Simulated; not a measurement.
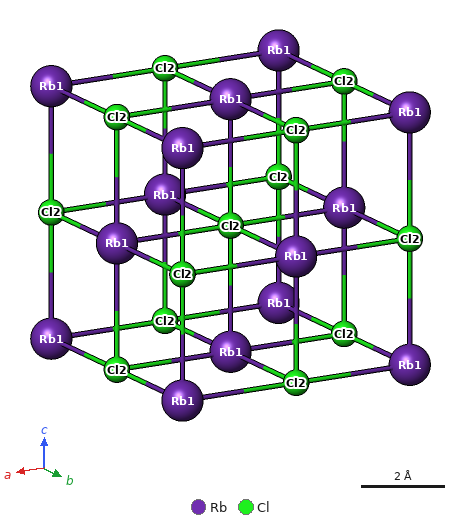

The starting point is a symmetric starting cell of RbCl (made from another compound by putting Rb in place of Li). Style: ball-and-stick. Shown: the conventional cell (4 times the calculation's cell), from a free direction. Lengths and directions refer to the drawn axes.

These are results of DFT PBE, scalar-relativistic, plane waves, PAW, not measurements. Set-up: plane-wave cutoff 420 eV; k-point mesh 6 × 6 × 6; occupations gaussian; smearing width 0.02 eV; no spin polarisation.

The variant: All lengths are scaled by +1.2 % (volume +3.5 %), the atoms keeping their fractional coordinates. No relaxation follows. The starting cell wasn't computed here and needn't be at equilibrium, so the pressure needn't be due to the change alone.

Predict the response.

The pressure is 2.3 GPa (not all of it need come from the change, since the unchanged cell can be under pressure at this level too). All forces vanish by symmetry. Among the bonded contacts that change: Cl–Rb 3.180 → 3.217 Å. The space group stays Fm-3m (No. 225).

The PBE single point behind this (2 atoms in its input) needed 2.6 s of wall time on one thread (processor not recorded). Command: `dft run input.yaml --threads 1 --pin off --max-ram 1331MiB --backend cpu --events-out ev --progress --plain --runs-dir out`. The program was a development build.
